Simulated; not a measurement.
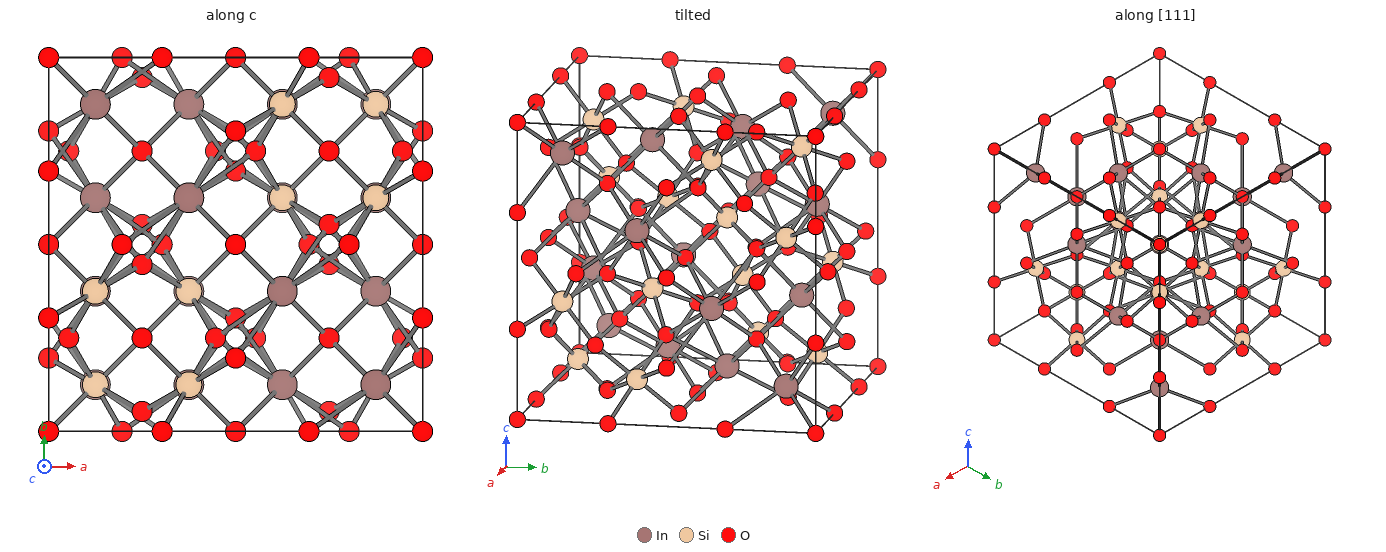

Structure drawing (ball-and-stick), viewed along the c axis, slightly off an axis and along [111]. The conventional unit cell is outlined; an atom on or near a face, edge or corner is repeated at each equivalent position.

The composition is In$_{2}$Si$_{2}$O$_{7}$.

Give the coordination environment of Si.

Answer. Six O in an octahedral arrangement.

In how many dimensions do the bonds extend?

Answer. The bonds build a three-dimensional framework.

The structure was taken from a structure as deposited in the Crystallography Open Database. The atoms were relaxed in a fixed cell with DFT, PBE, plane-wave PAW, scalar-relativistic.

At this level of theory the cell isn't at rest (compressed, at 10 GPa), so its distances can differ from those at equilibrium, the more so the softer the solid.

A run of the calculation behind this (22 atoms in its input) took 39 s of wall time on one thread of Intel Xeon Platinum 8488C (Sapphire Rapids). The host was shared, and the program was a development build.
